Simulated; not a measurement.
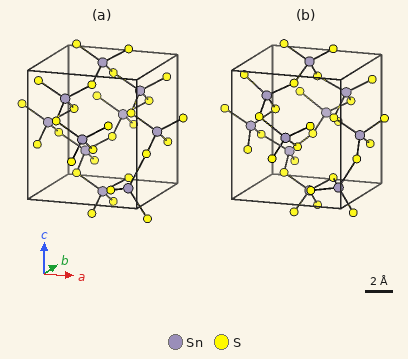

The structure of a defect cell of composition Sn7S16 (cell charge −4) (started half-way along a vacancy jump, in the symmetry of that start) before (left) and after (right) a relaxation, at one scale.

The picture is a ball-and-stick view of the cell of the calculation, seen slightly off an axis.

Theory: DFT PBE, scalar-relativistic, plane waves, PAW. (plane-wave cutoff 420 eV; k-point mesh 4 × 4 × 2; occupations gaussian; smearing width 0.05 eV; no spin polarisation; atoms relaxed in a fixed cell; force threshold 0.02 eV/Å; at most 60 steps)

What changed between the two?

Answer. Over 8 accepted moves (10 points after the start) the energy falls by 25.156 eV per cell of the calculation. Largest force component: 99 eV/Å at the start, 0.012 eV/Å at the end. The line search rejected the trial steps at points 6, 9 of the run, counted from 0. The largest moves, 0.63 Å, are those of S atoms. By element the largest moves are S 0.63 Å, Sn 0.53 Å. The lattice vectors keep their values. Near-neighbour distances that change, for instance: S–Sn 1.434 → 2.281 Å, S–Sn 3.385 → 2.787 Å, S–Sn 2.905 → 2.536 Å, S–Sn 2.434 → 2.278 Å. New near contacts form: S–Sn (3.38 → 2.79 Å). Bond angles that change, for instance: S–Sn–S 104.9° → 120.0°, Sn–S–Sn 141.5° → 127.0°, Sn–S–Sn 107.8° → 121.6°.

Limits of the set-up: the cell is charged, on a uniform background, and energies carry no finite-size correction.

Run time: the PBE relaxation behind this (23 atoms in its input) needed 7.3 min (wall time) on 4 threads of Arm Neoverse V2, with a peak memory of 2.4 GiB. Command: `dft run input.yaml --threads 4 --pin off --max-ram 9216MiB --backend cpu --events-out ev --progress --plain --runs-dir out`. The host was shared, and the program was a development build.
